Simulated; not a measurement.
**CuH2O2 (Cmc2_1): which magnetic order lies lowest**

Aim: compare the state of CuH2O2 (Cmc2_1) with parallel moments with one other state at the same geometry.

Method: DFT PBE+U (U_eff = 4 eV on Cu 3d), scalar-relativistic, plane waves, PAW.

## 1. The starting structure

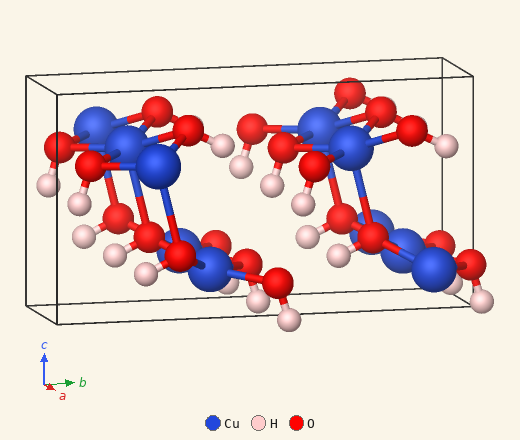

The starting structure, seen slightly off an axis (copper blue, hydrogen pink, oxygen red). 2×1×1 cells are drawn. The cell drawn here is the conventional one.

Structure file:

```cif
data_structure
_symmetry_space_group_name_H-M 'Cmc2_1'
_symmetry_Int_Tables_number 36
_cell_length_a 2.9628
_cell_length_b 10.6757
_cell_length_c 5.7719
_cell_angle_alpha 90.000
_cell_angle_beta 90.000
_cell_angle_gamma 90.000
_cell_volume 182.57
loop_
_atom_site_label
_atom_site_type_symbol
_atom_site_symmetry_multiplicity
_atom_site_Wyckoff_symbol
_atom_site_fract_x
_atom_site_fract_y
_atom_site_fract_z
_atom_site_occupancy
Cu1 Cu 4 a 0.00000 0.16909 0.75491 1
H1 H 4 a 0.50000 0.01684 0.56352 1
H2 H 4 a 0.50000 0.36070 0.78977 1
O1 O 4 a 0.50000 0.04393 0.72604 1
O2 O 4 a 0.50000 0.27814 0.86246 1
```

This cell comes from an earlier session at PBE+U (U_eff = 4 eV on Cu 3d): 9.128 Å³/atom at -0.03 GPa, on a 6×6×4 mesh.

## 2. Coarse mesh, to find the state of the open shells

input.yaml reads:

```yaml
crystal:
  lattice:
    - [1.4814116863, -5.3378471629, 0.0]
    - [1.4814116863, 5.3378471629, 0.0]
    - [0.0, 0.0, 5.7719131706]
  atoms:
    - { symbol: Cu, position: [0.830909328, 0.169090672, 0.2450903073], spin: 1.0 }
    - { symbol: Cu, position: [0.169090672, 0.830909328, 0.7450903073], spin: -1.0 }
    - { symbol: H, position: [0.4831563898, 0.5168436102, 0.4364768713] }
    - { symbol: H, position: [0.5168436102, 0.4831563898, 0.9364768713] }
    - { symbol: H, position: [0.1392993085, 0.8607006915, 0.2102335734] }
    - { symbol: H, position: [0.8607006915, 0.1392993085, 0.7102335734] }
    - { symbol: O, position: [0.4560741131, 0.5439258869, 0.2739563378] }
    - { symbol: O, position: [0.5439258869, 0.4560741131, 0.7739563378] }
    - { symbol: O, position: [0.2218562564, 0.7781437436, 0.1375429103] }
    - { symbol: O, position: [0.7781437436, 0.2218562564, 0.6375429103] }
basis:
  ecutwfc: 420
  ecutrho_ratio: 4
kpoints:
  mp_grid: { grid: [5, 5, 3] }
hamiltonian:
  xc: pbe
  hubbard: { sites: [{ species: Cu, l: d, u_eff: 4.0 }] }
scf:
  occupations: { method: gaussian, width: 0.05 }
output:
  forces: true
  stress: true
  eigenvalues: true
  populations: true
  hubbard: { sites: [{ species: Cu, l: d }] }
magnetization:
  spin_polarized: true
```

The run is started by

```
dft run input.yaml --threads 4 --pin off --max-ram 10240MiB --backend cpu --events-out ev --progress --plain --runs-dir out
```

What it wrote (excerpt; [...] marks lines left out):

```text
Warning: RAYON_NUM_THREADS=4 ignored (pool sized by the plan → 4); use --threads N
Cu: projections on atomic orbitals take those of the free atom [Ne] 3s2 3p6 3d10 4s1, of charge +0.00 (hamiltonian.pseudopotentials.projection_atoms); the dataset's partial waves leave at most 2.0e-6 of an orbital's norm unspanned inside its sphere
H: projections on atomic orbitals take those of the free atom 1s1, of charge +0.00 (hamiltonian.pseudopotentials.projection_atoms); the dataset's partial waves leave at most 1.2e-11 of an orbital's norm unspanned inside its sphere
O: projections on atomic orbitals take those of the free atom [He] 2s2 2p4, of charge +0.00 (hamiltonian.pseudopotentials.projection_atoms); the dataset's partial waves leave at most 1.9e-8 of an orbital's norm unspanned inside its sphere
[...]
Pseudopotentials: kind: paw
Pseudopotential: Cu, paw, valence charge 19, recommended cutoff 420 eV (normal), Cu.paw
Pseudopotential: H, paw, valence charge 1, recommended cutoff 420 eV (normal), H.paw
Pseudopotential: O, paw, valence charge 6, recommended cutoff 420 eV (normal), O.paw
Functional definition: PBE
[...]
Crystal: 10 atoms, lattice volume = 91.283 Å³
Basis set: ecut = 420 eV, 1767 PW (Γ), exchange–correlation on 80×80×80 points (8 copies of the dense FFT grid, shifted against one another)
Bands: 44, of which v1, the nominal top of the filled ones, is band 33 counted from 1 (32 counted from 0)
Symmetry: 2 space group operations
[...]
  atom   6  H      0.00000000    -0.00164414     0.00146148
  atom   7  O      0.00000000     0.00272209     0.00093239
  atom   8  O      0.00000000    -0.00273163     0.00098180
[...]
--- Stress (GPa, compression-positive) ---
       -0.025802       0.000000       0.000000
        0.000000      -0.066991       0.000014
        0.000000       0.000014      -0.009085
  P = ⅓ Tr σ = -0.0340 GPa (-0.340 kbar)
--- Band table (eV; the first three rows and the last of 48) ---
[...]
Occupation matrices written to <dir>
--- Löwdin populations: 10 sites ---
  site symbol       q [e]    m [muB]
     0     Cu     17.8631     0.5919
     1     Cu     17.8631    -0.5919
     2      H      0.6265    -0.0024
     3      H      0.6265     0.0024
     4      H      0.6202    -0.0010
     5      H      0.6202     0.0010
     6      O      6.8311     0.2022
     7      O      6.8311    -0.2022
     8      O      6.8459     0.1971
     9      O      6.8459    -0.1971
  spilling = 0.006460 (of n_electrons = 66.000000)
--- Occupation matrices: 2 shells (run DFT+U table (all-electron-ortho-atomic); ε = 4.58e-3) ---
  Cu0 d_3D: site group Cs (m)
  Cu0 d_3D up     Tr n = 4.9735  λ = 0.987 0.994 0.997 0.997 0.998  [z2 0.78 A'(1.00) | 4× xz 0.25 A'(0.50)]
  Cu0 d_3D dn     Tr n = 4.3656  λ = 0.386 0.987 0.997 0.998 0.998  [xy 0.91 A''(1.00) | z2 0.74 A'(1.00) | 3× x2-y2 0.32 A'(0.67)]
  Cu1 d_3D: site group Cs (m)
  Cu1 d_3D up     Tr n = 4.3656  λ = 0.386 0.987 0.997 0.998 0.998  [xy 0.91 A''(1.00) | z2 0.74 A'(1.00) | 3× x2-y2 0.32 A'(0.67)]
  Cu1 d_3D dn     Tr n = 4.9735  λ = 0.987 0.994 0.997 0.997 0.998  [z2 0.78 A'(1.00) | 4× xz 0.25 A'(0.50)]
  Tr n, λ and their labels are of the run-group-symmetrised matrices; stabiliser: 4 of 8 elements of G0×{1,Θ} (closed), max defect 9.1e-6 at τ = 9.7e-4
```

It took 19 s on 4 threads of Arm Neoverse N1, shared host; peak memory 0.53 GiB.

Read off: volume 9.128 Å³/atom, pressure -0.03 GPa, mesh gap 1.40 eV, moments in the atoms' spheres Cu 0.65, -0.65; O 0.07, -0.07 μB.

## 3. Antiferromagnetic, in the cell as typed

Changes to input.yaml since step 2:

```diff
@@ -20,3 +20,3 @@
 kpoints:
-  mp_grid: { grid: [5, 5, 3] }
+  mp_grid: { grid: [6, 6, 4] }
 hamiltonian:
@@ -26,2 +26,3 @@
   occupations: { method: gaussian, width: 0.05 }
+  lower_state_search: "off"
 output:
@@ -34 +35,7 @@
   spin_polarized: true
+checkpoint:
+  read: start.run
+  write: ck
+  compress: false
+  write_wavefunctions: false
+  write_every: 100000
```

start.run holds the state that an earlier run reached from these same starting moments.

The run is started by

```
dft run input.yaml --threads 4 --pin off --max-ram 10240MiB --backend cpu --events-out ev --progress --plain --runs-dir out
```

What it wrote:

```text
Warning: RAYON_NUM_THREADS=4 ignored (pool sized by the plan → 4); use --threads N
Cu: projections on atomic orbitals take those of the free atom [Ne] 3s2 3p6 3d10 4s1, of charge +0.00 (hamiltonian.pseudopotentials.projection_atoms); the dataset's partial waves leave at most 2.0e-6 of an orbital's norm unspanned inside its sphere
H: projections on atomic orbitals take those of the free atom 1s1, of charge +0.00 (hamiltonian.pseudopotentials.projection_atoms); the dataset's partial waves leave at most 1.2e-11 of an orbital's norm unspanned inside its sphere
O: projections on atomic orbitals take those of the free atom [He] 2s2 2p4, of charge +0.00 (hamiltonian.pseudopotentials.projection_atoms); the dataset's partial waves leave at most 1.9e-8 of an orbital's norm unspanned inside its sphere
Engine: dft, aarch64-unknown-linux-gnu
[... 5 set-up lines as earlier in the session ...]
  parameter kappa = 0.804
  parameter beta = 0.06672455060314922
  exchange = pbe_x(kappa = kappa, mu = beta*pi^2/3)
  correlation = pbe_c(beta = beta)
Crystal: 10 atoms, lattice volume = 91.283 Å³
Basis set: ecut = 420 eV, 1767 PW (Γ), exchange–correlation on 80×80×80 points (8 copies of the dense FFT grid, shifted against one another)
Bands: 44, of which v1, the nominal top of the filled ones, is band 33 counted from 1 (32 counted from 0)
[... 1 set-up line as earlier in the session ...]
Space group: Cm (ITA 8), of the structure as read, at distance tolerance 4.5e-5 Å
Magnetic group: BNS 36.175 (UNI 273), of the structure as read, at distance tolerance 4.5e-5 Å
k-points: 47 of 144 (time reversal used)
Non-local potential: Cu, projectors of the file, l = 0: 3, l = 1: 2, l = 2: 3, l = 3: 1
Non-local potential: H, projectors of the file, l = 0: 2, l = 1: 1
Non-local potential: O, projectors of the file, l = 0: 2, l = 1: 2, l = 2: 1
PAW form: soft (Blöchl's): semilocal exchange-correlation on the pseudo side does not see the compensation charge
PAW one-centre angular grid: Cu, 590 points (default); XC on 64 Gauss nodes
PAW one-centre angular grid: H, 110 points (default); XC on 64 Gauss nodes
PAW one-centre angular grid: O, 110 points (default); XC on 64 Gauss nodes
Initial density: read from a saved state, or passed on in memory by an earlier SCF of this step, an earlier step, the calling program or the single point that the run made first
Stability of the state it starts from, as read at its close in the collinear treatment: not read negative (Ritz values of 1 − χ₀K, real part plus size of imaginary part, from 0.69 to 1.0, by its mixing steps under the symmetry group of the SCF that read it); its run was given moments
Starting moments: Σ|m| = 2 μB on 2 of 10 sites; this step starts from the density that it was given
Initial wavefunctions: pseudopotential atomic-orbital guess
Functional: x = pbe(κ = 0.804, μ = 0.2195149727645171), c = pbe(β = 0.06672455060314922)
iter 1 solved again at ethr=4.76e-8 eV; its pass at ethr=3.10e-3 eV (dr2=3.14e-5 eV) is discarded
SCF iter   1: F=—  HF=-15580.140916 eV  |F-HF|=—  |Δ(HF+E_count)|=         —  Δρ=3.40e-5 (↑3.20e-5 ↓3.40e-5)  dr2=2.06e-6  dr2_m=2.93e-7  M=0.000 μB ∫|m|=2.128 μB  β_m=0.30  ethr=4.76e-8  ⟨swp⟩=3.5  Hψ=26879  notcnv=0
preconditioner: auto → Resta (q_TF=auto, 2.585 Å⁻¹)  ε∞=4.5  [insulator: Δε(μ)=1.291 eV  Ē_g=14.627 eV  σ=0.050 eV  W_gap=1.00  n_scr=28 (ndim 8)  ℏωp=27.5 eV  f_vac=0.144  D(μ)=0.00/eV (n_scr^D=0)  ε∞_Penn≈4.5]
spin=Collinear: Resta preconditioning applied to the charge; magnetization (m = ρ↑ − ρ↓) channel mixes plain (no charge-response kernel on spin).
SCF iter   2: F=—  HF=-15580.140916 eV  |F-HF|=—  |Δ(HF+E_count)|=   2.41e-7  Δρ=1.58e-5 (↑1.58e-5 ↓1.55e-5)  dr2=2.98e-7  dr2_m=7.28e-8  M=0.000 μB ∫|m|=2.128 μB  β_m=0.38  ethr=3.12e-9  ⟨swp⟩=2.4  Hψ=5924  notcnv=0
SCF iter   3: F=—  HF=-15580.140916 eV  |F-HF|=—  |Δ(HF+E_count)|=   3.90e-8  Δρ=9.86e-6 (↑9.36e-6 ↓9.86e-6)  dr2=1.18e-7  dr2_m=3.05e-8  M=0.000 μB ∫|m|=2.128 μB  β_m=0.44  ethr=1.52e-10  ⟨swp⟩=5.6  Hψ=14988  notcnv=0
SCF iter   4: F=-15580.140916 eV  HF=-15580.140916 eV  |F-HF|=7.97e-9  |Δ(HF+E_count)|=   2.57e-8  Δρ=2.92e-6 (↑2.92e-6 ↓2.85e-6)  dr2=1.10e-8  dr2_m=1.91e-9  M=0.000 μB ∫|m|=2.128 μB  ethr=1.52e-10  ⟨swp⟩=4.3  Hψ=11590  notcnv=0
SCF 1 converged in 4 iterations: F = -15580.140916 eV  dr2 = 1.10e-8
SCF converged after 4 iterations
Magnetization: 0.0000 μB (33.0000 up, 33.0000 down)
Absolute magnetization: 2.0985 μB (∫|ρ↑−ρ↓|, with the PAW one-centre terms)
Spin contamination: 1.0017 ħ² per cell (⟨S²⟩ above its minimum at these occupations)
Per-site moments (μB) at R_I (Å): [(0.6493002896936843, 0.8183025068063592), (-0.6492994614663364, 0.8183025068063592), (-0.0005537629699321346, 0.40490981197848297), (0.0005537745991874303, 0.404909811978483), (9.492214192473823e-5, 0.40265087610011224), (-9.491357951224554e-5, 0.40265087610011224), (0.06920966096925356, 0.40490981197848297), (-0.069209815967457, 0.404909811978483), (0.06770722953735533, 0.40265087610011224), (-0.06770737893661674, 0.40265087610011224)]
Free energy (F): -15580.140916 eV
Harris-Foulkes:  -15580.140916 eV  (|F-HF|=7.97e-9)
Internal energy: -15580.140916 eV  (E = F + TS)
E sigma→0 (E₀):  -15580.140916 eV
Fermi energy:    5.388977 eV
--- Per-component energies (eV) ---
  E_band       = -1269.986900
  E_kinetic    = 1345.452473
  E_local      = -13611.667849  (includes V_loc(G=0)·N_el)
  E_nonlocal   = 979.391478
  E_hartree    = 5869.748171
  E_xc         = -504.378467
  E_vxc        = -646.237676  (∫ρ·V_xc dr)
  E_hubbard    = 1.133482  (on-site DFT+U / exact-exchange correction)
  E_vhub       = -35.089945  (the Hubbard potential's part of the band-sum identity)
  E_paw        = -3957.124802  (= ΣΔE_a)
  E_vpaw       = -1041.339569  (= ΣTr[D̂ρ^β])
  E_aug_tail   = 0.005956  (compensation charges beyond the density's cutoff)
  E_ewald      = -5702.701360
  E_smearing   = -0.000000  (= −TS)
  E_closure    = 0.000000  (closes the sum)
  Σ components = -15580.140916   (vs F -15580.140916, Δ=0.00e0)
--- Forces (eV/Å), atoms counted from 1 ---
  atom   1  Cu     0.00000000     0.00112632    -0.01551504
  atom   2  Cu     0.00000000    -0.00112676    -0.01551232
  atom   3  H      0.00000000    -0.00332546     0.00295725
  atom   4  H      0.00000000     0.00332616     0.00296034
  atom   5  H      0.00000000     0.00222646     0.00186656
  atom   6  H      0.00000000    -0.00222912     0.00186847
  atom   7  O      0.00000000     0.00244210     0.00054016
  atom   8  O      0.00000000    -0.00244106     0.00053621
  atom   9  O      0.00000000    -0.00465226     0.01013842
  atom  10  O      0.00000000     0.00465405     0.01013498
  max |Σ_I F_I| component: 2.50e-5 eV/Å
--- Stress (GPa, compression-positive) ---
       -0.039617       0.000000       0.000000
        0.000000      -0.057435      -0.000002
        0.000000      -0.000002      -0.005277
  P = ⅓ Tr σ = -0.0341 GPa (-0.341 kbar)
--- Band table (eV; the first three rows and the last of 94) ---
  k-point 0 ↑: bands = ["-107.4251", "-106.5499", "-65.1908", "-65.1760", "-64.0733", "-64.0603", "-63.9571", "-63.6518", "-14.6825", "-14.1553", "-13.8889", "-13.6154", "-2.9090", "-2.5323", "-2.0143", "-1.2484", "-0.4662", "-0.3447", "0.6527", "0.9484", "1.0562", "1.3821", "1.4504", "1.5033", "1.5597", "1.7800", "1.9467", "2.7872", "2.8485", "3.2317", "3.3280", "4.0107", "4.6440", "6.6402", "7.3710", "11.9546", "12.0249", "12.1140", "13.3508", "13.8311", "15.5486", "15.8361", "16.1024", "16.2415"]
  k-point 1 ↑: bands = ["-107.4251", "-106.5499", "-65.1908", "-65.1760", "-64.0733", "-64.0604", "-63.9571", "-63.6518", "-14.6285", "-14.2246", "-13.8759", "-13.6193", "-2.8847", "-2.5973", "-1.7791", "-1.2488", "-0.6665", "-0.2574", "0.4267", "0.9758", "1.0546", "1.2990", "1.4627", "1.4908", "1.5674", "1.9042", "2.0132", "2.6663", "2.8841", "3.3004", "3.3498", "3.9296", "4.6425", "6.6393", "7.8808", "10.5601", "11.8750", "12.7857", "13.7969", "14.1671", "14.8206", "15.8264", "16.6848", "16.9356"]
  k-point 2 ↑: bands = ["-107.4251", "-106.5499", "-65.1908", "-65.1760", "-64.0733", "-64.0604", "-63.9571", "-63.6519", "-14.5472", "-14.3201", "-13.8627", "-13.6246", "-2.8310", "-2.6904", "-1.2767", "-1.2491", "-1.1462", "-0.0305", "0.0881", "0.9850", "1.0529", "1.2392", "1.4806", "1.4983", "1.5727", "1.8955", "2.3155", "2.3857", "2.9250", "3.2671", "3.6280", "3.7098", "4.6407", "6.6383", "9.0510", "9.1078", "12.2066", "12.2278", "14.2019", "14.3053", "15.3736", "15.3835", "17.2152", "17.2857"]
  k-point 46 ↓: bands = ["-107.4251", "-106.5499", "-65.1908", "-65.1760", "-64.0733", "-64.0603", "-63.9571", "-63.6518", "-14.3832", "-14.1961", "-14.0074", "-13.8185", "-2.5828", "-2.4560", "-1.2940", "-1.2332", "-1.1774", "-0.0942", "0.0291", "0.9613", "1.0576", "1.1901", "1.3084", "1.4816", "1.5988", "1.6806", "2.2055", "2.3495", "2.8349", "3.1715", "3.6447", "3.7452", "4.7446", "6.7162", "10.1102", "10.1441", "10.8943", "10.9460", "13.9469", "13.9668", "16.4990", "16.5239", "17.3951", "17.4687"]
Occupation matrices written to <dir>
--- Löwdin populations: 10 sites ---
  site symbol       q [e]    m [muB]
     0     Cu     17.8633     0.5918
     1     Cu     17.8633    -0.5918
     2      H      0.6265    -0.0024
     3      H      0.6265     0.0024
     4      H      0.6202    -0.0010
     5      H      0.6202     0.0010
     6      O      6.8310     0.2023
     7      O      6.8310    -0.2023
     8      O      6.8459     0.1971
     9      O      6.8459    -0.1971
  spilling = 0.006460 (of n_electrons = 66.000000)
--- Occupation matrices: 2 shells (run DFT+U table (all-electron-ortho-atomic); ε = 1.30e-3) ---
  Cu0 d_3D: site group Cs (m)
  Cu0 d_3D up     Tr n = 4.9735  λ = 0.987 0.994 0.997 0.997 0.998  [z2 0.78 A'(1.00) | xy 0.90 A''(1.00) | 3× x2-y2 0.32 A'(0.67)]
  Cu0 d_3D dn     Tr n = 4.3658  λ = 0.386 0.987 0.997 0.998 0.998  [xy 0.91 A''(1.00) | z2 0.74 A'(1.00) | 3× x2-y2 0.32 A'(0.67)]
  Cu1 d_3D: site group Cs (m)
  Cu1 d_3D up     Tr n = 4.3658  λ = 0.386 0.987 0.997 0.998 0.998  [xy 0.91 A''(1.00) | z2 0.74 A'(1.00) | 3× x2-y2 0.32 A'(0.67)]
  Cu1 d_3D dn     Tr n = 4.9735  λ = 0.987 0.994 0.997 0.997 0.998  [z2 0.78 A'(1.00) | xy 0.90 A''(1.00) | 3× x2-y2 0.32 A'(0.67)]
  Tr n, λ and their labels are of the run-group-symmetrised matrices; stabiliser: 4 of 8 elements of G0×{1,Θ} (closed), max defect 9.6e-7 at τ = 2.8e-4
```

It took 17 s on 4 threads of Arm Neoverse N1, shared host; peak memory 0.64 GiB.

In short: volume 9.128 Å³/atom, pressure -0.03 GPa, gap on the mesh 1.29 eV, moments in the atoms' spheres Cu 0.65, -0.65; O 0.07, -0.07 μB.

In this order, neighbours among magnetic atoms: 2 of 2 parallel, 0 of 4 parallel (shell by shell, nearest first).

## 4. The orders side by side

```tsv
order	above the lowest (meV/atom)	largest moment (μB)	pressure (GPa)	gap on the mesh (eV)	order kept
ferromagnetic	0.0	0.65	0.0	1.24	yes
antiferromagnetic, in the cell as typed	0.6	0.65	0.0	1.29	yes
```

The first row is the run of the earlier session that started with parallel moments (-1558.0147 eV/atom).

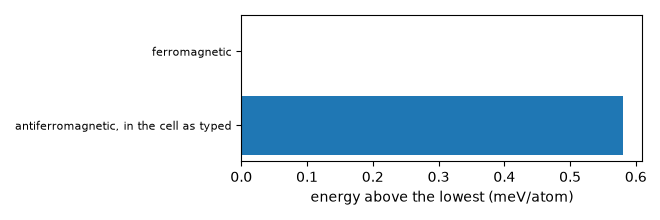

Energy of each order.

## 5. What came out

| quantity | value |
| --- | --- |
| orders tried | 2 |
| lowest | ferromagnetic |
| largest moment there | 0.65 μB |
| next above it | antiferromagnetic, in the cell as typed, 0.6 meV/atom |

Of the orders that kept their pattern, the lowest is: ferromagnetic. The next lies 0.6 meV/atom higher, too close to settle here. Only these orders were tried, at zero temperature; the one found in experiment may not be among them. With a Hubbard U or exact exchange the result depends on the state in which the open shell ends, and a lower one can't be excluded. No dispersion term is included, so distances between weakly bound layers or units are the least certain numbers.
